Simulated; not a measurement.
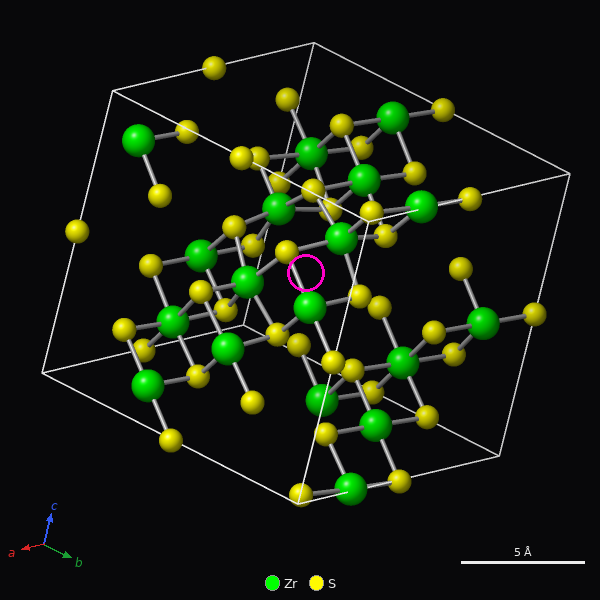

Ball-and-stick drawing of the structure, looking from a general direction. The frame is the supercell; atoms at its boundary are shown with their periodic copies. The host is ZrS$_{2}$, in a cell of 48 sites, and the cell carries a charge of -1. A ring marks the defect's site.

**Spot the defect.**

A sulfur vacancy. Around the empty site lie three Zr at about 3.0 Å.

Starting structure: a structure listed in the Materials Project, repeated into a supercell with a point defect put in. Earlier steps of the study, as a rule a relaxation of our own, may have changed the cell and positions, so they can lie some per cent off the listed ones. It was set up as input for a calculation with the program.

The PBE relaxation behind this (47 atoms in its input) was stopped at its time limit after 14 min of wall time on 4 threads of Arm Neoverse V2, with a peak memory of 5.8 GiB. The machine was shared with other jobs. The program was a development build.
